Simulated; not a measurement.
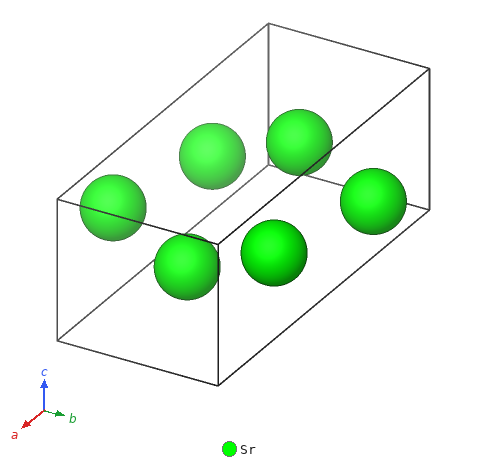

An orthographic spheres-only view of the structure, from a general direction. Atoms at the boundary of the conventional unit cell (the box) are drawn once for each face, edge or corner they touch.

Sr, space group C2/m (No. 12), a = 8.44 Å, b = 7.41 Å, c = 4.04 Å, α = 90.00°, β = 118.60°, γ = 90.00°.

All computed values are from DFT PBEsol, scalar-relativistic, plane waves, PAW. Settings: a kinetic-energy cutoff of 420 eV, k-points about 0.18 Å⁻¹ apart, Gaussian smearing of 0.1 eV, no spin polarisation.

> How large a gap does the method give, if there is one?

No gap: in this calculation bands cross the Fermi level.

> What is the computed pressure?

The computed pressure is -0.5 GPa (stretched: it would shrink).

The structure was taken from a structure listed in the Materials Project. The cell was then strained or its atoms displaced on purpose. The program was used for an electronic-structure calculation on it.

Cost: the PBEsol single point behind this (2 atoms in its input) took 39 s of wall time on one thread (processor not recorded). The command was `dft run input.yaml --threads 1 --pin off --max-ram 1331MiB --backend cpu --events-out ev --progress --plain --runs-dir out`. The program was a development build.
